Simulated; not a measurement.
**InGaP2: geometry relaxation (part 2 of 2)**

The same run, continued: InGaP2 (4 atoms in the cell); DFT r2SCAN, scalar-relativistic, plane waves, PAW, no spin polarisation; cutoff 500 eV, 8×8×6 k-mesh, Gaussian smearing of 0.02 eV. The structure was made by swapping elements on the sites of another compound; it need not be a known phase. It belongs to a series of runs on one base structure; here: As -> P on all its sites, cell and atoms relaxed.

Geometry of the input (Å; fractional positions):
```
4.0203  0.0000  0.0000
0.0000  4.0203  0.0000
0.0000  0.0000  5.7327
In 0.0000  0.0000  0.5000
Ga 0.5000  0.5000  0.0000
P  0.5000  0.0000  0.7699
P  0.0000  0.5000  0.2301
```

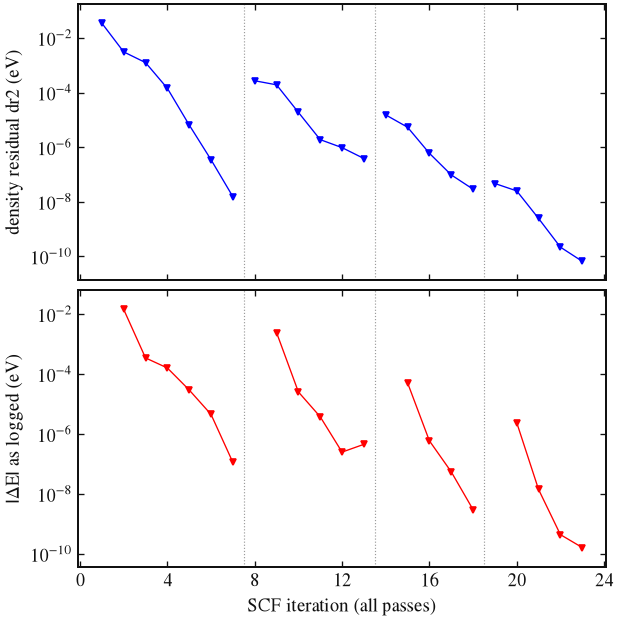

Convergence of the self-consistent field: density residual dr2 and size of the energy change against the SCF iteration. The dotted lines part the SCF passes of the relaxation: geometry steps, rejected trials and re-solves on a re-selected basis. The passes take 7, 6, 5 and 5 iterations.

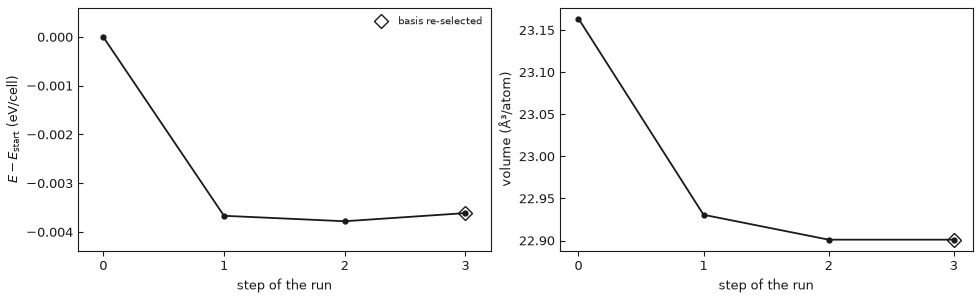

Progress of the relaxation, step by step (the first geometry is step 0 here and step 1 in the log). The largest moves relative to the cell, 0.009 Å, are those of P3 and P4. Ga and In stay in place. Cell: a = b 4.020 → 4.003 Å (−0.4 %), c 5.733 → 5.718 Å (−0.3 %). Volume −1.1 %. Distances before and after: Ga2–P3 2.404 → 2.390 Å, In1–P3 2.537 → 2.532 Å. The space group stays P-4m2 (No. 115). After 2 geometry steps the energy has fallen by 3.8 meV per cell of the calculation. The largest force component goes from 0.097 to 0.0055 eV/Å. The pressure goes from −0.83 to −0.01 GPa. A last SCF at the same geometry on a re-selected plane-wave basis shifts the energy by +0.2 meV per cell of the calculation. (Atoms are counted from 1 in the order of the input.)

```
basis re-selected at this cell: Δ(F+E_penalty+E_count) = +1.667e-4 eV, ΔP = -0.001 GPa vs the last step (what re-selecting the basis moved, of the pressure what is left beyond the Pulay correction that the steps carried, after the strain that the cell walked since its last selection, with what the two solves' SCF thresholds leave and, on support functions, any second-order correction that the steps lacked; it is no measure of the basis error at this ecutwfc). This SCF's stress stands 1.15e-2 GPa from its target on what of the cell is left free (relax.cell.stress_tol is 1.00e-1 GPa) and its largest allowed force component is 5.52e-3 eV/Å (relax.f_tol is 1.00e-2 eV/Å): within both
SCF converged after 5 iterations
Free energy (F): -10922.108407 eV
Harris-Foulkes:  -10922.108407 eV  (|F-HF|=8.19e-11)
Internal energy: -10922.108407 eV  (E = F + TS)
E sigma→0 (E₀):  -10922.108407 eV
Fermi energy:    7.493061 eV
--- Per-component energies (eV) ---
  E_band       = -132.551515
  E_kinetic    = 498.039218
  E_local      = -3631.077570  (includes V_loc(G=0)·N_el)
  E_nonlocal   = 862.227340
  E_hartree    = 1586.917089
  E_xc         = -379.589739
  E_vxc        = -295.512799  (∫ρ·V_xc dr)
  E_paw        = -7341.641520  (= ΣΔE_a)
  E_vpaw       = -756.277454  (= ΣTr[D̂ρ^β])
  E_aug_tail   = -0.000029  (compensation charges beyond the density's cutoff)
  E_vtau       = 16.216138  (kinetic-family band-sum trace: ∫τ·v_τ [+ j·A + Jᵃ·Aᵃ] dr)
  E_ewald      = -2517.113988
  E_core_change = 0.130792  (= ΣΔE_core)
  E_smearing   = -0.000000  (= −TS)
  E_closure    = -0.000000  (closes the sum)
  Σ components = -10922.108407   (vs F -10922.108407, Δ=0.00e0)
--- Forces (eV/Å), atoms counted from 1 ---
  atom   1  In     0.00000000     0.00000000     0.00000000
  atom   2  Ga     0.00000000     0.00000000    -0.00000000
  atom   3  P     -0.00000000     0.00000000    -0.00552097
  atom   4  P     -0.00000000     0.00000000     0.00552097
  max |Σ_I F_I| component: 9.02e-17 eV/Å
--- Stress (GPa, compression-positive) ---
       -0.008418       0.000000      -0.000000
        0.000000      -0.008418       0.000000
       -0.000000       0.000000      -0.011469
  P = ⅓ Tr σ = -0.0094 GPa (-0.094 kbar)
--- Band table (eV; the first three rows and the last of 60) ---
  k-point 0: bands = ["-8.3497", "-8.2589", "-8.2589", "-8.2096", "-8.1625", "-8.0182", "-7.8507", "-7.8507", "-7.7673", "-7.7381", "-5.6739", "-2.9461", "0.3767", "4.1479", "4.1479", "6.6219", "6.8137", "6.8137", "8.1722", "8.8155", "9.2016", "11.0889"]
  k-point 1: bands = ["-8.3468", "-8.2580", "-8.2580", "-8.2092", "-8.1624", "-8.0267", "-7.8522", "-7.8522", "-7.7659", "-7.7382", "-5.5613", "-3.2845", "0.8452", "4.2542", "4.2542", "5.8098", "6.5359", "6.5359", "8.7752", "8.8023", "9.6224", "10.8525"]
  k-point 2: bands = ["-8.3408", "-8.2561", "-8.2561", "-8.2084", "-8.1622", "-8.0434", "-7.8551", "-7.8551", "-7.7634", "-7.7384", "-5.2411", "-3.9490", "1.9000", "4.5086", "4.5455", "4.5455", "5.9595", "5.9595", "8.9196", "9.3590", "10.4118", "10.5250"]
  k-point 59: bands = ["-8.3290", "-8.3290", "-8.2227", "-8.1862", "-8.1856", "-7.9644", "-7.9644", "-7.8018", "-7.7895", "-7.7153", "-2.8471", "-2.8471", "-0.0374", "1.2602", "3.3857", "3.4772", "3.5548", "3.5548", "11.5354", "11.5354", "11.6110", "11.7387"]
--- Relaxed structure (3 steps of the walk, 3 accepted, 1 SCFs on fresh bases) ---
  F+E_penalty+E_count = -10922.10840734 eV   max|allowed force component| = 5.521e-3 eV/Å   (the final SCF, on the basis selected at the relaxed cell)
  cell:  # Å, volume = 91.6041 Å³
    - [4.002541840440503, 0.0, -1.3688759269111304e-33]
    - [0.0, 4.002541840440503, 0.0]
    - [-1.951925536179569e-33, 0.0, 5.717987371039876]
  atoms:
    - { symbol: In, position: [-2.7695277478801446e-34, 0.0, 0.5] }
    - { symbol: Ga, position: [0.5, 0.5, 1.8912746366969562e-20] }
    - { symbol: P, position: [0.5, 0.0, 0.7713876098945762] }
    - { symbol: P, position: [3.278522036679738e-34, 0.5, 0.22861239010542375] }
```

Trajectory as extended XYZ (Å, eV, eV/Å), 4 frames, from step=1 to step=4
```
4
Lattice="4.0203 0.0000 0.0000 0.0000 4.0203 0.0000 0.0000 0.0000 5.7327" Properties=species:S:1:pos:R:3:forces:R:3 step=1 energy=-10922.10479 pressure_GPa=-0.83
In    0.0000    0.0000    2.8663    0.0000   0.0000   0.0000
Ga    2.0101    2.0101    0.0000    0.0000   0.0000   0.0000
P     2.0101    0.0000    4.4135    0.0000   0.0000   0.0968
P     0.0000    2.0101    1.3192    0.0000   0.0000  -0.0968
4
Lattice="4.0053 0.0000 0.0000 0.0000 4.0053 0.0000 0.0000 0.0000 5.7175" Properties=species:S:1:pos:R:3:forces:R:3 step=2 energy=-10922.10846 pressure_GPa=-0.10
In    0.0000    0.0000    2.8588    0.0000   0.0000   0.0000
Ga    2.0026    2.0026    0.0000    0.0000   0.0000   0.0000
P     2.0026    0.0000    4.4081    0.0000   0.0000   0.0253
P     0.0000    2.0026    1.3095    0.0000   0.0000  -0.0253
4
Lattice="4.0025 0.0000 0.0000 0.0000 4.0025 0.0000 0.0000 0.0000 5.7180" Properties=species:S:1:pos:R:3:forces:R:3 step=3 energy=-10922.10857 pressure_GPa=-0.01
In    0.0000    0.0000    2.8590    0.0000   0.0000   0.0000
Ga    2.0013    2.0013    0.0000    0.0000   0.0000   0.0000
P     2.0013    0.0000    4.4108    0.0000   0.0000  -0.0055
P     0.0000    2.0013    1.3072    0.0000   0.0000   0.0055
4
Lattice="4.0025 0.0000 0.0000 0.0000 4.0025 0.0000 0.0000 0.0000 5.7180" Properties=species:S:1:pos:R:3:forces:R:3 step=4 energy=-10922.10841 pressure_GPa=-0.01
In    0.0000    0.0000    2.8590    0.0000   0.0000   0.0000
Ga    2.0013    2.0013    0.0000    0.0000   0.0000   0.0000
P     2.0013    0.0000    4.4108    0.0000   0.0000  -0.0055
P     0.0000    2.0013    1.3072    0.0000   0.0000   0.0055
```

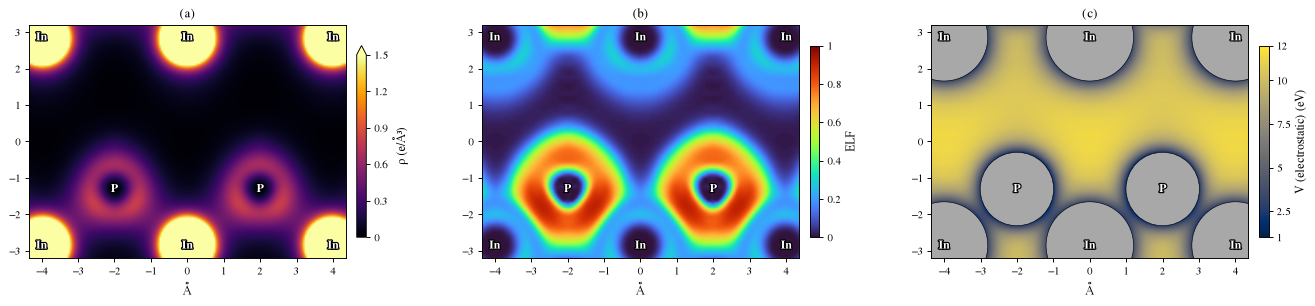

(a) valence pseudo-density; (b) ELF; (c) electrostatic potential (local pseudopotential plus Hartree) felt by an electron on the (010) plane of the conventional cell. Grey discs, where drawn, cover atomic cores. The section cuts through In and P sites. In–P (2.53 Å): ρ is about 0.47 e/Å³ halfway; the ELF is about 0.55 at the midpoint. Away from the nuclei the density in this plane falls to 0.02 e/Å³ at its lowest. Outside the cores the potential energy rises away from the atoms and is highest about 2.3 Å from the nearest atoms; outside the discs it spans about 10 eV, and its zero is arbitrary. The plotted fields are those of the smooth pseudo-waves, so they aren't physical inside the PAW spheres.

The r2SCAN cell relaxation behind this (4 atoms in its input) took 2.1 min (wall time) on one thread of Arm Neoverse V2, with a peak memory of 0.55 GiB. Command: `dft run input.yaml --threads 1 --pin off --max-ram 2560MiB --backend cpu --events-out ev --progress --plain --runs-dir out`. The host was shared, so the time is rough. The program was a development build.
